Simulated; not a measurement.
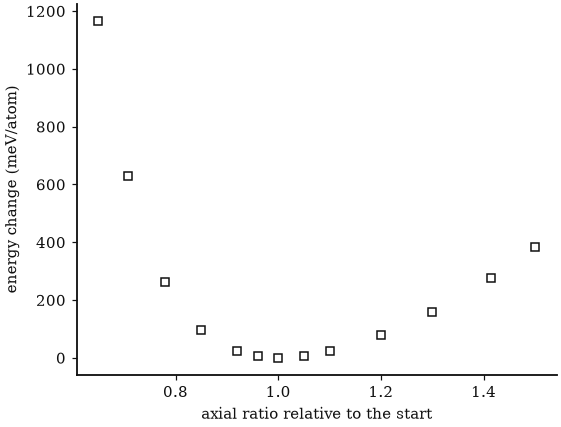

The figure shows the energy change against relative axial ratio for RbBr, space group Fm-3m (No. 225).

Cell as given: a = 4.847 Å, b = 4.847 Å, c = 4.847 Å, α = 60.00°, β = 60.00°, γ = 60.00°; 2 atoms.

Calculation: deformation of a crystal at fixed volume, lengths along the axis scaled against those across it, fractional coordinates fixed, by plane-wave density functional theory with PAW datasets, free energies less that of the undisturbed cell; scalar-relativistic. Level: PBE, no spin polarisation.

- wave cutoff: 420 eV
- k mesh: 6×6×6
- occupations: Gaussian
- smearing width: 0.05 eV
- k shift: (0, 0, 0) (mesh steps)
- start: as given
- path: tetragonal
- axis direction: (0, 0, 1) (Cartesian unit vector)

Give the values behind the plot as a table.

```
axial ratio relative to the start  energy change (meV/atom)
                            0.650                      1166
                            0.707                       630
                            0.780                       263
                            0.850                        95
                            0.920                        22
                            0.960                         5
                            1.000                         0
                            1.050                         6
                            1.100                        23
                            1.200                        79
                            1.300                       159
                            1.414                       276
                            1.500                       384
```

Limits of the calculation: reference crystal is not relaxed.

Cost: 13 of the runs behind this (PBE single point; inputs of 2 atoms) needed 1.3 to 2.2 s of wall time each (median 2 s), on one thread (processor not recorded). The program was a development build.
